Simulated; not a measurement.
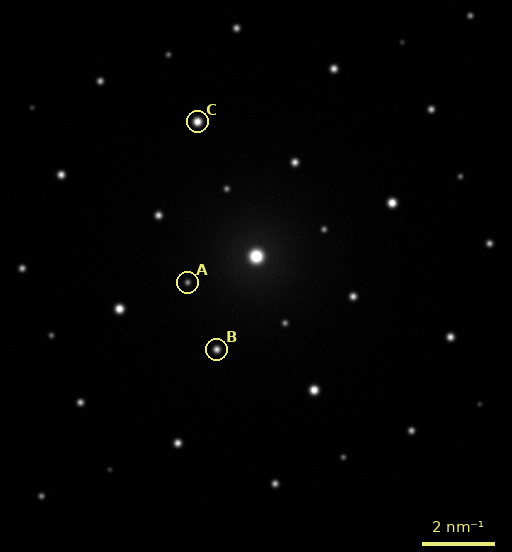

Computed electron diffraction pattern, 300 kV, single scattering only, B = 1 Å². The zone axis points towards the electron source and the pattern is seen from the source side.

Crystal: BaAg₂SnS₄, space group I222 (No. 23), a = 6.82 Å, b = 7.10 Å, c = 8.08 Å. Structure: the end point of a relaxation (final pressure about 2.4 GPa) with DFT, PAW plane waves, pbe.

Spot A is indexed -1 -1 0 and spot B 0 -2 0.

### Give hkl for C.

C = 2A − 2B = -2 2 0 (d = 2.459 Å).

### Find the zone axis.

The cross product of A and B is parallel to [001]; every spot obeys hu + kv + lw = 0.

Cost: the run behind this (8 atoms in its input) took 61 s of wall time on 2 threads of Intel Xeon 6975P-C (Granite Rapids). The host was shared, and the program was a development build.
